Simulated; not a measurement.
# SnSe: freezing in a mode

Aim: for SnSe, freeze in mode 7 at growing amplitude.

Method: DFT PBE+D3(BJ), scalar-relativistic, plane waves, PAW.

5 further runs of the same task are left out: 2 that didn't finish, 3 set aside as unsound or not needed.

### 1 The system as given

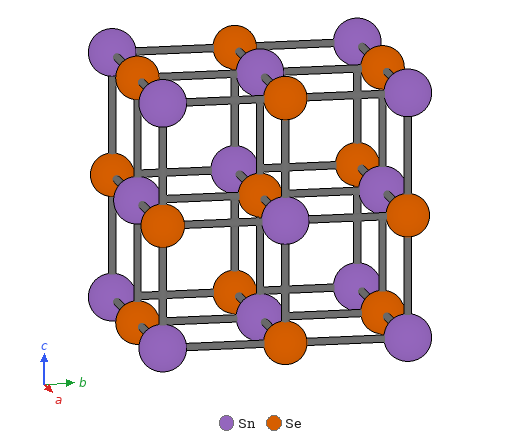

Start, viewed slightly off an axis; tin purple, selenium orange. Atoms on the faces are drawn again on the opposite ones. The cell drawn here is the conventional one.

Structure file:

```cif
data_structure
_symmetry_space_group_name_H-M 'P 1'
_symmetry_Int_Tables_number 1
_cell_length_a 4.2268
_cell_length_b 4.2268
_cell_length_c 5.9775
_cell_angle_alpha 90.000
_cell_angle_beta 90.000
_cell_angle_gamma 90.000
_cell_volume 106.79
loop_
_atom_site_label
_atom_site_type_symbol
_atom_site_fract_x
_atom_site_fract_y
_atom_site_fract_z
_atom_site_occupancy
Sn1 Sn 0.50000 0.50000 0.50000 1
Sn2 Sn 0.00000 0.00000 0.00000 1
Se1 Se 0.50000 0.50000 0.00000 1
Se2 Se 0.00000 0.00000 0.50000 1
```

It is built from the cell relaxed beforehand with the same method (26.70 Å³/atom).

### 2 Zero of energy

The cell is repeated 2 times, 4 atoms in all. Reference values: F = -22989.7359 eV; pressure -0.05 GPa; largest force 0.000 eV/Å; gap on the mesh 0.40 eV. It was computed beforehand with the settings of the runs below.

### 3 Setting up freezing in a mode

Mode 7 of the phonon run on this cell, counted from the lowest, is frozen in: each atom moves by x times its row below, so x is the largest displacement.

```
atom     ux     uy      uz
 Sn1  0.000  0.000  -1.000
 Sn2  0.000  0.000   1.000
 Se3  0.000  0.000   0.392
 Se4  0.000  0.000  -0.392
```

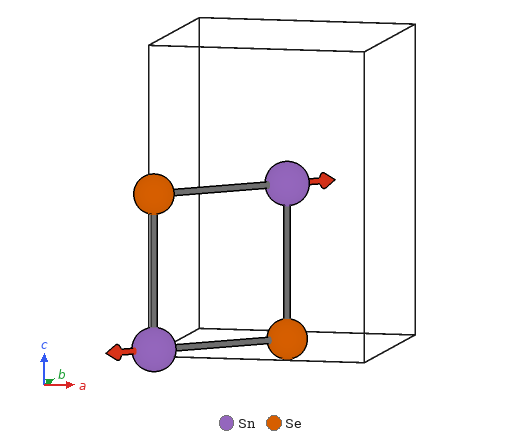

The mode's pattern as arrows, enlarged. Each atom of the cell is drawn once.

### 4 Point x = -0.300 Å

input.yaml reads:

```yaml
crystal:
  lattice:
    - [0.0, -2.9887688397, -2.9887688397]
    - [0.0, 2.9887688397, -2.9887688397]
    - [5.9775376794, 0.0, 0.0]
  atoms:
    - { symbol: Sn, position: [0.4498121106, 0.4498121106, 0.5] }
    - { symbol: Sn, position: [0.0501878894, 0.0501878894, 0.0] }
    - { symbol: Se, position: [0.5196877718, 0.5196877718, 0.0] }
    - { symbol: Se, position: [-0.0196877718, -0.0196877718, 0.5] }
basis:
  ecutwfc: 420
kpoints:
  mp_grid: { grid: [8, 8, 6] }
hamiltonian:
  xc: pbe
  dispersion: d3bj
scf:
  occupations: { method: gaussian, width: 0.05 }
output:
  forces: true
  stress: true
  eigenvalues: true
```

Started as:

```sh
$ dft run input.yaml --threads 2 --pin off --max-ram 5120MiB --backend cpu --events-out ev --progress --plain --runs-dir out
```

The program printed, shortened:

```text
Warning: RAYON_NUM_THREADS=2 ignored (pool sized by the plan → 2); use --threads N
[...]
Pseudopotentials: kind: paw
Pseudopotential: Sn, paw, valence charge 14, recommended cutoff 420 eV (normal), Sn.paw
Pseudopotential: Se, paw, valence charge 16, recommended cutoff 420 eV (normal), Se.paw
Functional definition: PBE
[...]
Crystal: 4 atoms, lattice volume = 106.792 Å³
Basis set: ecut = 420 eV, 2071 PW (Γ), exchange–correlation on 60×60×80 points (8 copies of the dense FFT grid, shifted against one another)
Bands: 36, of which v1, the nominal top of the filled ones, is band 30 counted from 1 (29 counted from 0)
Symmetry: 8 space group operations
Space group: Cmcm (ITA 63), of the structure as read, at distance tolerance 4.7e-5 Å
k-points: 84 of 384
[...]
SCF iter   1: F=—  HF=-22989.632174 eV  |F-HF|=—  |Δ(HF+E_count)|=         —  Δρ=7.55e-4  dr2=5.87e-4  ethr=1.77e-3  ⟨swp⟩=7.6  Hψ=12619  notcnv=0
[...]
SCF iter   6: F=-22989.631133 eV  HF=-22989.631133 eV  |F-HF|=5.29e-8  |Δ(HF+E_count)|=   4.96e-8  Δρ=9.62e-6  dr2=7.02e-8  ethr=1.67e-10  ⟨swp⟩=5.4  Hψ=13639  notcnv=0
[...]
SCF converged after 6 iterations
Free energy (F): -22989.631133 eV
[...]
E sigma→0 (E₀):  -22989.631060 eV
Entropy (-TS):   -0.000147 eV (-0.037 meV/atom)
Fermi energy:    9.641290 eV
[...]
--- Forces (eV/Å), atoms counted from 1 ---
  atom   1  Sn     0.00000000     0.00000000    -0.39191335
  atom   2  Sn     0.00000000     0.00000000     0.39191335
  atom   3  Se     0.00000000     0.00000000    -0.01019165
  atom   4  Se     0.00000000     0.00000000     0.01019165
[...]
--- Stress (GPa, compression-positive) ---
        0.120420       0.000000       0.000000
        0.000000      -0.037536       0.000000
        0.000000       0.000000       1.354742
  P = ⅓ Tr σ = 0.4792 GPa (4.792 kbar)
--- Band table (eV; the first three rows and the last of 84) ---
[...]
```

Run time: 14 s. Hardware: 2 threads of AMD EPYC (Zen 3), shared host; peak memory 0.54 GiB.

### 5 A further run, with the input changed

input.yaml, as its differences from that of step 4:

```diff
@@ -17,7 +17,9 @@
   dispersion: d3bj
+  hubbard: { sites: [{ species: Se, l: p, u_eff: 20.0 }] }
 scf:
   occupations: { method: gaussian, width: 0.05 }
+  max_iter: 80
 output:
   forces: true
+  eigenvalues: true
   stress: true
-  eigenvalues: true
```

Started as:

```sh
$ dft run input.yaml --threads 2 --pin off --max-ram 5120MiB --backend cpu --events-out ev --progress --plain --runs-dir out
```

The program printed, shortened:

```text
Warning: RAYON_NUM_THREADS=2 ignored (pool sized by the plan → 2); use --threads N
Sn: projections on atomic orbitals take those of the free atom [Kr] 4d10 5s2 5p2, of charge +0.00 (hamiltonian.pseudopotentials.projection_atoms); the dataset's partial waves leave at most 5.0e-6 of an orbital's norm unspanned inside its sphere
Se: projections on atomic orbitals take those of the free atom [Ar] 3d10 4s2 4p4, of charge +0.00 (hamiltonian.pseudopotentials.projection_atoms); the dataset's partial waves leave at most 2.3e-6 of an orbital's norm unspanned inside its sphere
[...]
[... 4 set-up lines as earlier in the session ...]
[...]
Crystal: 4 atoms, lattice volume = 106.792 Å³
[...]
k-points: 84 of 384
[...]
SCF iter   1: F=—  HF=-22968.283808 eV  |F-HF|=—  |Δ(HF+E_count)|=         —  Δρ=3.86e-2  dr2=2.01e0  ethr=3.10e-3  ⟨swp⟩=7.6  Hψ=12385  notcnv=0
[...]
SCF iter   9: F=-22972.424103 eV  HF=-22972.424103 eV  |F-HF|=4.72e-9  |Δ(HF+E_count)|=   3.51e-7  Δρ=5.27e-6  dr2=3.66e-8  ethr=1.67e-10  ⟨swp⟩=11.5  Hψ=15240  notcnv=0
[...]
SCF converged after 9 iterations
Free energy (F): -22972.424103 eV
[...]
E sigma→0 (E₀):  -22972.424103 eV
Fermi energy:    8.112216 eV
[...]
--- Forces (eV/Å), atoms counted from 1 ---
  atom   1  Sn     0.00000000     0.00000000    -1.09099897
  atom   2  Sn     0.00000000     0.00000000     1.09099897
  atom   3  Se     0.00000000     0.00000000    -0.40317590
  atom   4  Se     0.00000000     0.00000000     0.40317590
[...]
--- Stress (GPa, compression-positive) ---
       11.507978       0.000000       0.000000
        0.000000      10.103470       0.000000
        0.000000       0.000000      12.423176
  P = ⅓ Tr σ = 11.3449 GPa (113.449 kbar)
--- Band table (eV; the first three rows and the last of 84) ---
[...]
Occupation matrices written to <dir>
```

Run time: 22 s. Hardware: 2 threads of AMD EPYC (Zen 3), shared host; peak memory 0.74 GiB.

### 6 Can this result be trusted?

The program finished normally. That alone doesn't make the input a sound one.

In the input, hamiltonian.hubbard.sites is [{species: Se, l: p, u_eff: 20.0}]. The Hubbard parameter is far from any physical value.

The way back: delete hamiltonian.hubbard.sites.

| run | ending | energy change | pressure (GPa) | gap (eV) | force (eV/Å) | cycles | time |
| --- | --- | --- | --- | --- | --- | --- | --- |
| step 4 | converged | 0 | 0.5 | 0.12 | 0.39 | 6 | 14 s |
| altered | converged | +4.30 eV/atom (U changed: no physical gain or loss) | 11.3 | 2.81 | 1.09 | 9 | 22 s |

Changing the Hubbard U moves the energy by +4.30 eV/atom, and the pressure goes from 0.5 to 11.3 GPa, the gap on the mesh goes from 0.12 to 2.81 eV and the largest force goes from 0.39 to 1.09 eV/Å. The U term adds an energy of its own, so the shift says nothing about which run is better. U shifts the shell's levels, filled ones down and empty ones up, which widens the gap here. Cost: 9 SCF cycles against 6, 22 s against 14 s.

### 7 Point x = 0.225 Å

input.yaml reads:

```yaml
crystal:
  lattice:
    - [0.0, -2.9887688397, -2.9887688397]
    - [0.0, 2.9887688397, -2.9887688397]
    - [5.9775376794, 0.0, 0.0]
  atoms:
    - { symbol: Sn, position: [0.5376409171, 0.5376409171, 0.5] }
    - { symbol: Sn, position: [-0.0376409171, -0.0376409171, 0.0] }
    - { symbol: Se, position: [0.4852341711, 0.4852341711, 0.0] }
    - { symbol: Se, position: [0.0147658289, 0.0147658289, 0.5] }
basis:
  ecutwfc: 420
kpoints:
  mp_grid: { grid: [8, 8, 6] }
hamiltonian:
  xc: pbe
  dispersion: d3bj
scf:
  occupations: { method: gaussian, width: 0.05 }
output:
  forces: true
  stress: true
  eigenvalues: true
```

Started as:

```sh
$ dft run input.yaml --threads 2 --pin off --max-ram 5120MiB --backend cpu --events-out ev --progress --plain --runs-dir out
```

The program printed, shortened:

```text
[...]
SCF converged after 6 iterations
Free energy (F): -22989.679855 eV
[...]
E sigma→0 (E₀):  -22989.679827 eV
Entropy (-TS):   -0.000057 eV (-0.014 meV/atom)
Fermi energy:    9.644593 eV
[...]
--- Forces (eV/Å), atoms counted from 1 ---
  atom   1  Sn     0.00000000     0.00000000     0.25762412
  atom   2  Sn     0.00000000     0.00000000    -0.25762412
  atom   3  Se     0.00000000     0.00000000    -0.02078711
  atom   4  Se     0.00000000     0.00000000     0.02078711
[...]
--- Stress (GPa, compression-positive) ---
        0.043944       0.000000       0.000000
        0.000000      -0.041397       0.000000
        0.000000       0.000000       0.731758
  P = ⅓ Tr σ = 0.2448 GPa (2.448 kbar)
--- Band table (eV; the first three rows and the last of 84) ---
[...]
```

Wall time 13 s (2 threads of AMD EPYC (Zen 3), shared host); peak memory 0.54 GiB.

### 8 x = -0.150 Å

input.yaml reads:

```yaml
crystal:
  lattice:
    - [0.0, -2.9887688397, -2.9887688397]
    - [0.0, 2.9887688397, -2.9887688397]
    - [5.9775376794, 0.0, 0.0]
  atoms:
    - { symbol: Sn, position: [0.4749060553, 0.4749060553, 0.5] }
    - { symbol: Sn, position: [0.0250939447, 0.0250939447, 0.0] }
    - { symbol: Se, position: [0.5098438859, 0.5098438859, 0.0] }
    - { symbol: Se, position: [-0.0098438859, -0.0098438859, 0.5] }
basis:
  ecutwfc: 420
kpoints:
  mp_grid: { grid: [8, 8, 6] }
hamiltonian:
  xc: pbe
  dispersion: d3bj
scf:
  occupations: { method: gaussian, width: 0.05 }
output:
  forces: true
  stress: true
  eigenvalues: true
```

Started as:

```sh
$ dft run input.yaml --threads 2 --pin off --max-ram 5120MiB --backend cpu --events-out ev --progress --plain --runs-dir out
```

The program printed, shortened:

```text
[...]
SCF converged after 7 iterations
Free energy (F): -22989.711937 eV
[...]
E sigma→0 (E₀):  -22989.711935 eV
Entropy (-TS):   -0.000005 eV (-0.001 meV/atom)
Fermi energy:    9.630176 eV
[...]
--- Forces (eV/Å), atoms counted from 1 ---
  atom   1  Sn     0.00000000     0.00000000    -0.15437187
  atom   2  Sn     0.00000000     0.00000000     0.15437187
  atom   3  Se     0.00000000     0.00000000     0.02690313
  atom   4  Se     0.00000000     0.00000000    -0.02690313
[...]
--- Stress (GPa, compression-positive) ---
       -0.002751       0.000000       0.000000
        0.000000      -0.050535       0.000000
        0.000000       0.000000       0.288802
  P = ⅓ Tr σ = 0.0785 GPa (0.785 kbar)
--- Band table (eV; the first three rows and the last of 84) ---
[...]
```

Wall time 14 s (2 threads of AMD EPYC (Zen 3), shared host); peak memory 0.55 GiB.

### 9 A further run, with the input changed

input.yaml, as its differences from that of step 8:

```diff
@@ -18,6 +18,7 @@
 scf:
-  occupations: { method: gaussian, width: 0.05 }
+  occupations: { method: fixed }
+  max_iter: 75
 output:
   forces: true
+  eigenvalues: true
   stress: true
-  eigenvalues: true
```

Started as:

```sh
$ dft run input.yaml --threads 2 --pin off --max-ram 5120MiB --backend cpu --events-out ev --progress --plain --runs-dir out
```

The program printed, shortened:

```text
Warning: RAYON_NUM_THREADS=2 ignored (pool sized by the plan → 2); use --threads N
[...]
[... 4 set-up lines as earlier in the session ...]
[...]
Crystal: 4 atoms, lattice volume = 106.792 Å³
Basis set: ecut = 420 eV, 2071 PW (Γ), exchange–correlation on 60×60×80 points (8 copies of the dense FFT grid, shifted against one another)
Bands: 36, of which v1, the nominal top of the filled ones, is band 30 counted from 1 (29 counted from 0)
[... 2 set-up lines as earlier in the session ...]
k-points: 84 of 384
[...]
SCF iter   1: F=—  HF=-22989.713052 eV  |F-HF|=—  |Δ(HF+E_count)|=         —  Δρ=5.34e-4  dr2=1.92e-4  ethr=1.77e-3  ⟨swp⟩=4.9  Hψ=10073  notcnv=0  defer=321
[...]
SCF iter   6: F=-22989.711937 eV  HF=-22989.711937 eV  |F-HF|=7.45e-8  |Δ(HF+E_count)|=   8.72e-7  Δρ=1.10e-5  dr2=9.05e-8  ethr=1.67e-10  ⟨swp⟩=8.9  Hψ=17676  notcnv=0
[...]
SCF converged after 6 iterations
Free energy (F): -22989.711937 eV
[...]
E sigma→0 (E₀):  -22989.711937 eV
Fermi energy:    9.520076 eV
[...]
--- Forces (eV/Å), atoms counted from 1 ---
  atom   1  Sn     0.00000000     0.00000000    -0.15435959
  atom   2  Sn     0.00000000     0.00000000     0.15435959
  atom   3  Se     0.00000000     0.00000000     0.02691979
  atom   4  Se     0.00000000     0.00000000    -0.02691979
[...]
--- Stress (GPa, compression-positive) ---
       -0.002842       0.000000       0.000000
        0.000000      -0.050533       0.000000
        0.000000       0.000000       0.288814
  P = ⅓ Tr σ = 0.0785 GPa (0.785 kbar)
--- Band table (eV; the first three rows and the last of 84) ---
[...]
```

Wall time 13 s (2 threads of AMD EPYC (Zen 3), shared host); peak memory 0.53 GiB.

### 10 A look at that input

This run ends as converged. That alone doesn't make the input a sound one.

Fixed occupations are right only where a gap separates filled from empty bands at every k-point. This system has one (0.22 eV on the mesh), so they are sound here.

The occupations need no remedy; a run with other occupations serves as a check.

| run | ending | energy change | pressure (GPa) | gap (eV) | force (eV/Å) | cycles | time |
| --- | --- | --- | --- | --- | --- | --- | --- |
| step 8 | converged | 0 | 0.1 | 0.22 | 0.15 | 7 | 14 s |
| altered | converged | 0.0 meV/atom (σ→0) | 0.1 | 0.22 | 0.15 | 6 | 13 s |

Changing the smearing leaves the energy as it was (0.0 meV/atom). Cost: 6 SCF cycles against 7.

### 11 x = 0.075 Å

input.yaml reads:

```yaml
crystal:
  lattice:
    - [0.0, -2.9887688397, -2.9887688397]
    - [0.0, 2.9887688397, -2.9887688397]
    - [5.9775376794, 0.0, 0.0]
  atoms:
    - { symbol: Sn, position: [0.5125469724, 0.5125469724, 0.5] }
    - { symbol: Sn, position: [-0.0125469724, -0.0125469724, 0.0] }
    - { symbol: Se, position: [0.495078057, 0.495078057, 0.0] }
    - { symbol: Se, position: [0.004921943, 0.004921943, 0.5] }
basis:
  ecutwfc: 420
kpoints:
  mp_grid: { grid: [8, 8, 6] }
hamiltonian:
  xc: pbe
  dispersion: d3bj
scf:
  occupations: { method: gaussian, width: 0.05 }
output:
  forces: true
  stress: true
  eigenvalues: true
```

Started as:

```sh
$ dft run input.yaml --threads 2 --pin off --max-ram 5120MiB --backend cpu --events-out ev --progress --plain --runs-dir out
```

The program printed, shortened:

```text
Warning: RAYON_NUM_THREADS=2 ignored (pool sized by the plan → 2); use --threads N
[...]
[... 4 set-up lines as earlier in the session ...]
[...]
Crystal: 4 atoms, lattice volume = 106.792 Å³
Basis set: ecut = 420 eV, 2071 PW (Γ), exchange–correlation on 60×60×80 points (8 copies of the dense FFT grid, shifted against one another)
Bands: 36, of which v1, the nominal top of the filled ones, is band 30 counted from 1 (29 counted from 0)
[... 2 set-up lines as earlier in the session ...]
k-points: 84 of 384
[...]
SCF iter   1: F=—  HF=-22989.731226 eV  |F-HF|=—  |Δ(HF+E_count)|=         —  Δρ=4.90e-4  dr2=1.56e-4  ethr=1.77e-3  ⟨swp⟩=7.5  Hψ=12439  notcnv=0
[...]
SCF iter   7: F=-22989.730055 eV  HF=-22989.730055 eV  |F-HF|=5.29e-9  |Δ(HF+E_count)|=   5.14e-8  Δρ=2.42e-6  dr2=4.40e-9  ethr=1.67e-10  ⟨swp⟩=8.3  Hψ=13251  notcnv=0
[...]
SCF converged after 7 iterations
Free energy (F): -22989.730055 eV
[...]
E sigma→0 (E₀):  -22989.730054 eV
Entropy (-TS):   -0.000000 eV (-0.000 meV/atom)
Fermi energy:    9.604287 eV
[...]
--- Forces (eV/Å), atoms counted from 1 ---
  atom   1  Sn     0.00000000     0.00000000     0.07178197
  atom   2  Sn     0.00000000     0.00000000    -0.07178197
  atom   3  Se     0.00000000     0.00000000    -0.01723452
  atom   4  Se     0.00000000     0.00000000     0.01723452
[...]
--- Stress (GPa, compression-positive) ---
       -0.026759       0.000000       0.000000
        0.000000      -0.061248       0.000000
        0.000000       0.000000       0.022883
  P = ⅓ Tr σ = -0.0217 GPa (-0.217 kbar)
--- Band table (eV; the first three rows and the last of 84) ---
[...]
```

Wall time 14 s (2 threads of AMD EPYC (Zen 3), shared host); peak memory 0.55 GiB.

### 12 At x = 0.263 Å

input.yaml reads:

```yaml
crystal:
  lattice:
    - [0.0, -2.9887688397, -2.9887688397]
    - [0.0, 2.9887688397, -2.9887688397]
    - [5.9775376794, 0.0, 0.0]
  atoms:
    - { symbol: Sn, position: [0.5439144032, 0.5439144032, 0.5] }
    - { symbol: Sn, position: [-0.0439144032, -0.0439144032, 0.0] }
    - { symbol: Se, position: [0.4827731996, 0.4827731996, 0.0] }
    - { symbol: Se, position: [0.0172268004, 0.0172268004, 0.5] }
basis:
  ecutwfc: 420
kpoints:
  mp_grid: { grid: [8, 8, 6] }
hamiltonian:
  xc: pbe
  dispersion: d3bj
scf:
  occupations: { method: gaussian, width: 0.05 }
output:
  forces: true
  stress: true
  eigenvalues: true
```

Started as:

```sh
$ dft run input.yaml --threads 2 --pin off --max-ram 5120MiB --backend cpu --events-out ev --progress --plain --runs-dir out
```

The program printed, shortened:

```text
Warning: RAYON_NUM_THREADS=2 ignored (pool sized by the plan → 2); use --threads N
[...]
[... 4 set-up lines as earlier in the session ...]
[...]
Crystal: 4 atoms, lattice volume = 106.792 Å³
Basis set: ecut = 420 eV, 2071 PW (Γ), exchange–correlation on 60×60×80 points (8 copies of the dense FFT grid, shifted against one another)
Bands: 36, of which v1, the nominal top of the filled ones, is band 30 counted from 1 (29 counted from 0)
[... 2 set-up lines as earlier in the session ...]
k-points: 84 of 384
[...]
SCF iter   1: F=—  HF=-22989.658812 eV  |F-HF|=—  |Δ(HF+E_count)|=         —  Δρ=6.86e-4  dr2=4.35e-4  ethr=1.77e-3  ⟨swp⟩=7.7  Hψ=12623  notcnv=0
[...]
SCF iter   7: F=-22989.657782 eV  HF=-22989.657782 eV  |F-HF|=3.33e-9  |Δ(HF+E_count)|=   3.93e-8  Δρ=1.72e-6  dr2=2.41e-9  ethr=1.67e-10  ⟨swp⟩=8.2  Hψ=13232  notcnv=0
[...]
SCF converged after 7 iterations
Free energy (F): -22989.657782 eV
[...]
E sigma→0 (E₀):  -22989.657729 eV
Entropy (-TS):   -0.000106 eV (-0.026 meV/atom)
Fermi energy:    9.645394 eV
[...]
--- Forces (eV/Å), atoms counted from 1 ---
  atom   1  Sn     0.00000000     0.00000000     0.32031019
  atom   2  Sn     0.00000000     0.00000000    -0.32031019
  atom   3  Se     0.00000000     0.00000000    -0.00888343
  atom   4  Se     0.00000000     0.00000000     0.00888343
[...]
--- Stress (GPa, compression-positive) ---
        0.077414       0.000000       0.000000
        0.000000      -0.039276       0.000000
        0.000000       0.000000       1.019992
  P = ⅓ Tr σ = 0.3527 GPa (3.527 kbar)
--- Band table (eV; the first three rows and the last of 84) ---
[...]
```

It took 15 s on 2 threads of AMD EPYC (Zen 3), shared host; peak memory 0.55 GiB.

### 13 x = 0.188 Å

input.yaml reads:

```yaml
crystal:
  lattice:
    - [0.0, -2.9887688397, -2.9887688397]
    - [0.0, 2.9887688397, -2.9887688397]
    - [5.9775376794, 0.0, 0.0]
  atoms:
    - { symbol: Sn, position: [0.5313674309, 0.5313674309, 0.5] }
    - { symbol: Sn, position: [-0.0313674309, -0.0313674309, 0.0] }
    - { symbol: Se, position: [0.4876951426, 0.4876951426, 0.0] }
    - { symbol: Se, position: [0.0123048574, 0.0123048574, 0.5] }
basis:
  ecutwfc: 420
kpoints:
  mp_grid: { grid: [8, 8, 6] }
hamiltonian:
  xc: pbe
  dispersion: d3bj
scf:
  occupations: { method: gaussian, width: 0.05 }
output:
  forces: true
  stress: true
  eigenvalues: true
```

Started as:

```sh
$ dft run input.yaml --threads 2 --pin off --max-ram 5120MiB --backend cpu --events-out ev --progress --plain --runs-dir out
```

The program printed, shortened:

```text
[...]
SCF converged after 7 iterations
Free energy (F): -22989.697785 eV
[...]
E sigma→0 (E₀):  -22989.697774 eV
Entropy (-TS):   -0.000021 eV (-0.005 meV/atom)
Fermi energy:    9.639368 eV
[...]
--- Forces (eV/Å), atoms counted from 1 ---
  atom   1  Sn     0.00000000     0.00000000     0.20279526
  atom   2  Sn     0.00000000     0.00000000    -0.20279526
  atom   3  Se     0.00000000     0.00000000    -0.02640093
  atom   4  Se     0.00000000     0.00000000     0.02640093
[...]
--- Stress (GPa, compression-positive) ---
        0.017565       0.000000       0.000000
        0.000000      -0.045083       0.000000
        0.000000       0.000000       0.488271
  P = ⅓ Tr σ = 0.1536 GPa (1.536 kbar)
--- Band table (eV; the first three rows and the last of 84) ---
[...]
```

Wall time 16 s (2 threads of AMD EPYC (Zen 3), shared host); peak memory 0.55 GiB.

(Part 1 of 2 ends here.)
